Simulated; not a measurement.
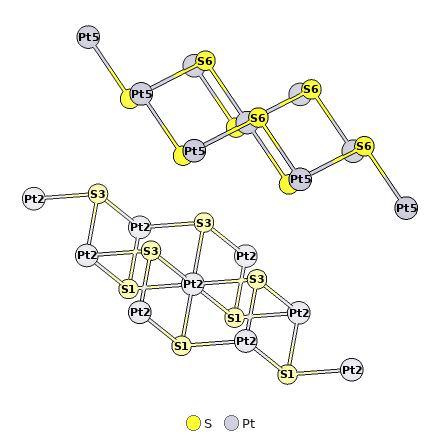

Two computed energy maps of cells of PtS₂. The picture above is the structure of the first map (first grid point; the lower layer is drawn fainter).

Map 1

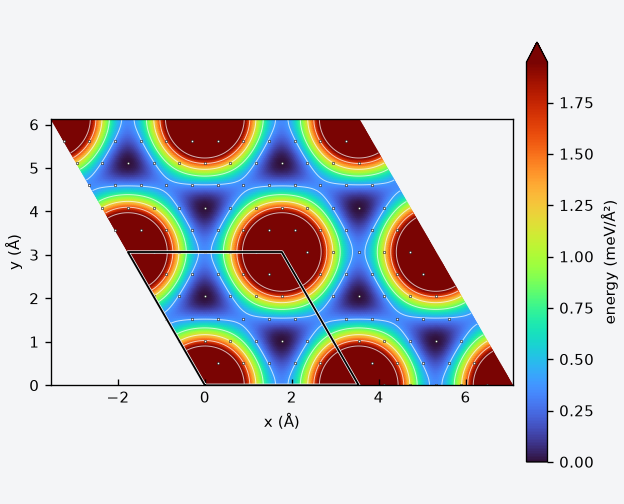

A bilayer of two PtS₂ sheets (1T type), the upper one turned by 180 degrees about the normal (6 atoms in the cell). The upper layer of a bilayer is slid over the lower one; relaxed at each slide: nothing; the origin of the map has S4 above S3; the distance between the facing planes is held at 3.54 Å. Places are given modulo a cell vector. The map is drawn in real space over the plane of the slide. The scan uses a 6 × 6 grid; 7 points were computed and 29 follow by symmetry. Energies are in meV/Å², from the lowest grid point. At a held distance the lowest stacking need not be the one that binds best once the distance relaxes. These are results of DFT PBE+D3(BJ), scalar-relativistic, plane waves, PAW, not measurements. Settings: cutoff 420 eV, k-mesh 9×9×1, gaussian smearing 0.05 eV, no spin polarisation.

In the figure: a smooth colour map with a few white contour lines, dots at the grid points, the outline of one cell of the 2 × 2 shown, one colour for all values above the top of the scale. Between grid points the surface is interpolated.

Map 2

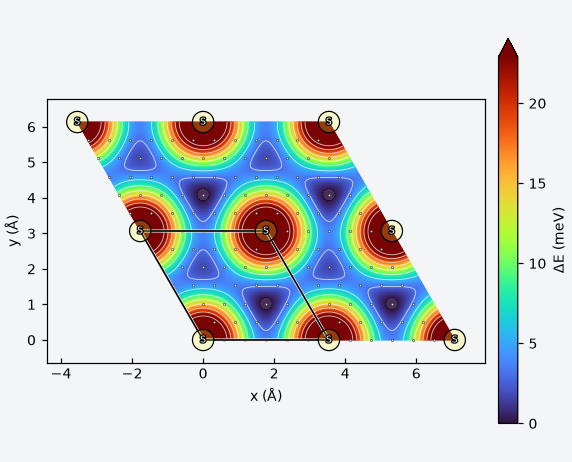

N₂ on a two-dimensional sheet of PtS₂ (1T type) (3 atoms of substrate and one adsorbate in a 1 × 1 cell). N2 is moved over the surface cell at a fixed height above a rigid substrate; the origin of the map has the adsorbate above S3; the height is held at 3.40 Å. Places are given modulo a cell vector. The map is drawn in real space over the plane of the surface. The grid has 6 × 6 points; 10 points were computed and 26 follow by symmetry. Energies: meV, counted from the lowest grid point. With one adsorbate in each 1 × 1 cell, its nearest image is 3.5 Å away, so neighbouring adsorbates interact. At a fixed height the lowest place need not be the adsorption site. Computed with DFT PBE+D3(BJ), scalar-relativistic, plane waves, PAW. Settings: cutoff 420 eV, k-mesh 9×9×1, gaussian smearing 0.05 eV, no spin polarisation.

In the figure: a smooth colour map with a few white contour lines, dots at the grid points, labelled circles for the atoms of the top layer and small ones for the second layer, the outline of one cell of the 2 × 2 shown, one colour for all values above the top of the scale. Between grid points the surface is interpolated.

**What does each map show?**

Map 1: The lowest grid point is at (2/6, 4/6) of the cell vectors; the map holds 2 wells of about this depth. The highest grid point, (0/6, 0/6) of the cell vectors, lies 3.97 meV/Å² above the lowest. On the interpolated surface the easiest way out of the lowest well to a well of about the same depth near (4/6, 2/6) of the cell vectors passes a barrier of about 0.35 meV/Å². Facing atoms of the upper layer at the lowest point: S above S of a deeper plane, the Pt behind them above S; at the highest: S above S, the Pt behind them above Pt.
Map 2: The lowest grid point is at a threefold hollow over a second-layer Pt atom, (4/6, 2/6) of the cell vectors. A higher local minimum lies near a threefold hollow over a third-layer S atom, (2/6, 4/6) of the cell vectors (1.8 meV above the lowest at that grid point). The highest grid point, the top site over a surface S atom, (0/6, 0/6) of the cell vectors, lies 34.4 meV above the lowest. On the interpolated surface the easiest way out of the lowest well to the well at a threefold hollow over a third-layer S atom, (2/6, 4/6) of the cell vectors passes a barrier of about 3.8 meV.

PAW datasets: the set soft_1.

Run times: two timed runs behind this (inputs of 5 to 6 atoms) took 3.2 min of wall time each, on one thread of Arm Neoverse V2. Launch command: `dft run input.yaml --threads 1 --pin off --max-ram 3072MiB --backend cpu --events-out ev --progress --plain --runs-dir out`. The hosts were shared, so the times are rough. The program was a development build.
